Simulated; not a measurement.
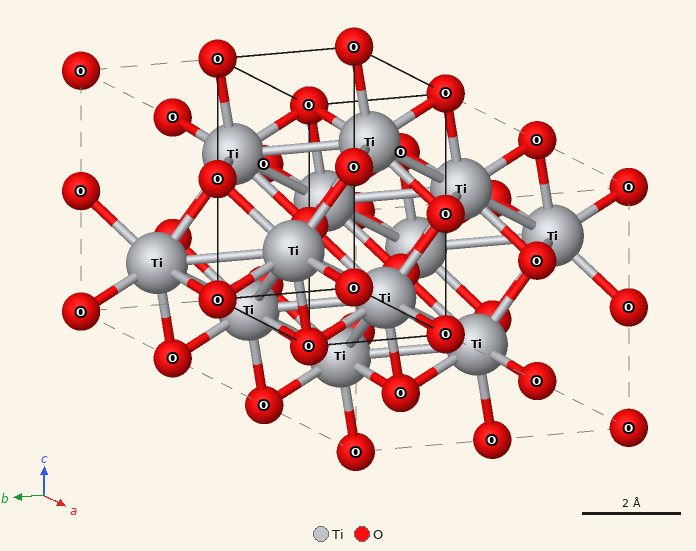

We look at a ball-and-stick model of the crystal from a general direction. The picture spans 3×2×1 cells, one conventional unit cell being drawn with solid lines. Cell: a = 2.847 Å, b = 2.847 Å, c = 5.508 Å, α = 90.00°, β = 90.00°, γ = 120.00°.

- This is TiO.
- The atoms follow space group P6_3/mmc (No. 194); the Bravais lattice is primitive hexagonal.
- The arrangement is known as anti-NiAs type.
- The cell comprises 2 formula units: 2 Ti, 2 O.
- The coordination shell of Ti holds six Ti and six O (about 2.8 Å to Ti, 2.1 Å to O). Each O atom is coordinated by six Ti in a distorted octahedral arrangement at about 2.1 Å. Some metal-metal contacts may not be counted.
- The bonds build a three-dimensional framework.

The cell started as a structure listed in the Materials Project. It was relaxed at fixed volume with the program, DFT PBEsol, scalar-relativistic, plane waves, PAW.

At this level of theory the cell isn't at rest (stretched, at -7 GPa), so its distances can differ from those at equilibrium, the more so the softer the solid.

Time and hardware: a run of the PBEsol fixed-volume relaxation behind this (4 atoms in its input) took 12 s of wall time on one thread of Intel Xeon 6975P-C (Granite Rapids), with a peak memory of 0.49 GiB. The host was shared with other jobs. The program was a development build.
